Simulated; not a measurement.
## SnO: a failed or faulty run and its cure

System: SnO (P4/nmm, 4 atoms in the cell).
Method of run A: DFT, PBE, plane waves, PAW.

The structure derives from a Materials Project entry. Text and figures count atoms from 1; the logs count them from 0 in places.

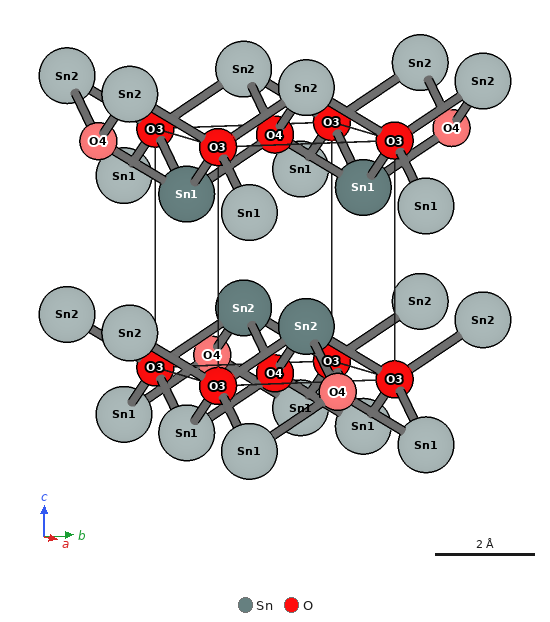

Fig. 1: The starting structure (ball-and-stick view of the cell of the calculation, seen slightly off an axis; neighbours outside the cell are drawn fainter; atoms are numbered from 1 in the order of the input). An atom can appear more than once, as a periodic image. Near neighbours in the periodic cell (some may lie outside the picture): Sn has 4 O at 2.23 Å; O has 4 Sn at 2.23 Å.

## Input file, run A
```yaml
crystal:
  lattice:
    - [3.81369522, 0.0, 0.0]
    - [0.0, 3.81369522, 0.0]
    - [0.0, 0.0, 4.8869133]
  atoms:
    - { symbol: Sn, position: [0.5, 0.0, 0.76462614] }
    - { symbol: Sn, position: [0.0, 0.5, 0.23537386] }
    - { symbol: O, position: [0.0, 0.0, 0.0] }
    - { symbol: O, position: [0.5, 0.5, 0.0] }
hamiltonian:
  xc: pbe
  pseudopotentials: { kind: paw }
kpoints:
  mp_grid: { grid: [7, 7, 6] }
scf:
  occupations: { method: fermi_dirac, width: 0.3 }
  n_extra_bands: 0
  max_iter: 75
output:
  forces: true
  stress: true
  eigenvalues: true
relax:
  f_tol: 0.01
  max_steps: 40
  cell: { stress_tol: 0.05 }
```

Launched with:
```bash
dft run input.yaml --threads 2 --pin off --max-ram 5632MiB --backend cpu --events-out ev --progress --plain --runs-dir out
```

Hardware: 2 threads of Intel Xeon @ 2.50GHz (Skylake/Cascade Lake), 16 GiB of memory available, shared host.

## Output (run A)
```
Error: inconsistent input (scf.n_extra_bands, scf.occupations.method): n_bands = 20 leaves no empty band above the 20 bands per channel that the deck's 40 electrons occupy, and the occupations search for the Fermi level (a smearing at a finite width, or tetrahedra): a level found among occupied bands alone can fill a metal as an insulator; raise scf.n_extra_bands until at least 21 bands are solved (omitted, it auto-derives to 26) (see scf.n_extra_bands in the input reference)
```

Q: Diagnose this run and give a change of the input that cures it.

A: The input was spoiled on purpose: too few bands (`scf.n_extra_bands` and `scf.occupations`). Smearing needs empty bands above the Fermi level. The program refused the input: “inconsistent input (scf.n_extra_bands, scf.occupations.method): n_bands = 20 leaves no empty band above the 20 bands per channel that the deck's 40 electrons occupy, and the occupations search for the Fermi level (a smearing at a finite width, or tetrahedra): a level found among occupied bands alone can fill a metal as an insulator …”

A run of the same system that converges differs from this input as follows (lines with − go, lines with + come):
```diff
-  occupations: { method: fermi_dirac, width: 0.3 }
-  n_extra_bands: 0
-  max_iter: 75
+  occupations: { method: fermi_dirac, width: 0.05 }
```

## Output, shortened to warnings, some set-up lines, iterations and results (run B)
```
Basis set: ecut = 420 eV, 1409 PW (Γ), exchange–correlation on 54×54×72 points (8 copies of the dense FFT grid, shifted against one another)
Symmetry: 16 space group operations
k-points: 40 of 294
Initial density: superposition of atomic densities (neutral atoms: chi_scale 0, normalization atom), corrected by the library's trained network
[...]
SCF iter   1: F=—  HF=-13183.369746 eV  |F-HF|=—  |Δ(HF+E_count)|=         —  Δρ=1.44e-3  dr2=1.09e-3  ethr=1.77e-3  ⟨swp⟩=6.0  Hψ=4409  notcnv=0
SCF iter   2: F=—  HF=-13183.369437 eV  |F-HF|=—  |Δ(HF+E_count)|=   3.09e-4  Δρ=8.84e-4  dr2=3.49e-4  ethr=2.73e-6  ⟨swp⟩=2.1  Hψ=2125  notcnv=0
SCF iter   3: F=—  HF=-13183.369798 eV  |F-HF|=—  |Δ(HF+E_count)|=   3.61e-4  Δρ=2.79e-4  dr2=4.12e-5  ethr=8.73e-7  ⟨swp⟩=2.0  Hψ=1760  notcnv=0
SCF iter   4: F=—  HF=-13183.369806 eV  |F-HF|=—  |Δ(HF+E_count)|=   7.47e-6  Δρ=9.60e-5  dr2=6.09e-6  ethr=1.03e-7  ⟨swp⟩=3.0  Hψ=1838  notcnv=0
SCF iter   5: F=—  HF=-13183.369810 eV  |F-HF|=—  |Δ(HF+E_count)|=   4.00e-6  Δρ=1.17e-4  dr2=8.68e-6  ethr=1.52e-8  ⟨swp⟩=2.1  Hψ=1766  notcnv=0
[... 67 lines ...]
SCF iter   3: F=—  HF=-13183.405163 eV  |F-HF|=—  |Δ(HF+E_count)|=   2.45e-8  Δρ=9.80e-7  dr2=5.99e-10  ethr=1.77e-11  ⟨swp⟩=2.0  Hψ=1360  notcnv=0
SCF iter   4: F=—  HF=-13183.405163 eV  |F-HF|=—  |Δ(HF+E_count)|=  5.46e-10  Δρ=9.62e-7  dr2=6.72e-10  ethr=1.50e-12  ⟨swp⟩=2.4  Hψ=1653  notcnv=0
SCF iter   5: F=-13183.405163 eV  HF=-13183.405163 eV  |F-HF|=2.55e-11  |Δ(HF+E_count)|=  8.00e-11  Δρ=2.31e-7  dr2=3.94e-11  ethr=1.00e-12  ⟨swp⟩=4.0  Hψ=3879  notcnv=0
SCF 10 converged in 5 iterations: F = -13183.405163 eV  dr2 = 3.94e-11
relax step  10: F+E_penalty+E_count = -13183.40516267 eV  Δ(F+E_penalty+E_count) = -3.529e-4 eV  max|allowed force component| = 1.742e-4 eV/Å  Δτ_max = 0.0000 Å  P = +0.006 …
basis re-selected at this cell: Δ(F+E_penalty+E_count) = -3.529e-4 eV, ΔP = +0.002 GPa vs the last step (what re-selecting the basis moved, of the pressure what is left beyond the Pulay correction that the steps carried, after the strain that the cell walked since its last selection, with what the …
SCF converged after 5 iterations
Free energy (F): -13183.405163 eV
Harris-Foulkes:  -13183.405163 eV  (|F-HF|=2.55e-11)
Internal energy: -13183.405145 eV  (E = F + TS)
E sigma→0 (E₀):  -13183.405154 eV
Entropy (-TS):   -0.000018 eV (-0.004 meV/atom)
Fermi energy:    9.093752 eV
--- Per-component energies (eV) ---
  E_band       = -222.960407
  E_kinetic    = 721.721631
  E_local      = -2895.944670  (includes V_loc(G=0)·N_el)
  E_nonlocal   = 31.770242
  E_hartree    = 1539.916747
  E_xc         = -912.426494
  E_vxc        = -379.787716  (∫ρ·V_xc dr)
  E_paw        = -8588.037815  (= ΣΔE_a)
  E_vpaw       = -780.558140  (= ΣTr[D̂ρ^β])
  E_aug_tail   = 0.004756  (compensation charges beyond the density's cutoff)
  E_ewald      = -3080.409542
  E_smearing   = -0.000018  (= −TS)
  E_closure    = 0.000000  (closes the sum)
  Σ components = -13183.405163   (vs F -13183.405163, Δ=0.00e0)
--- Forces (eV/Å), atoms counted from 1 ---
  atom   1  Sn     0.00000000     0.00000000     0.00017415
  atom   2  Sn     0.00000000     0.00000000    -0.00017415
  atom   3  O      0.00000000     0.00000000     0.00000000
  atom   4  O      0.00000000     0.00000000     0.00000000
  max |Σ_I F_I| component: 2.78e-16 eV/Å
--- Stress (GPa, compression-positive) ---
       -0.002575       0.000000       0.000000
        0.000000      -0.002575       0.000000
        0.000000       0.000000       0.021742
  P = ⅓ Tr σ = 0.0055 GPa (0.055 kbar)
--- Relaxed structure (7 steps of the walk, 7 accepted, 3 SCFs on fresh bases) ---
  F+E_penalty+E_count = -13183.40516267 eV   max|allowed force component| = 1.742e-4 eV/Å   (the final SCF, on the basis selected at the relaxed cell)
  cell:  # Å, volume = 75.8134 Å³
    - [3.8682795948621522, 5.5410783375598936e-36, 0.0]
    - [5.5410783375598936e-36, 3.8682795948621522, 0.0]
    - [0.0, 0.0, 5.066528595287706]
  atoms:
    - { symbol: Sn, position: [0.5, -4.1426079336910266e-36, 0.7712320558524406] }
    - { symbol: Sn, position: [2.5644715779992066e-36, 0.5, 0.2287679441475592] }
[...]
```

## The two runs side by side

```csv
quantity,run A,run B
outcome,refused,converged
free energy per atom (eV),–,−3295.8513
gap on the mesh (eV),–,0.71
pressure (GPa),–,0.01
volume per atom (Å³),–,18.95
largest force (eV/Å),–,0.000
SCF iterations,–,57
irreducible k-points,–,40
```
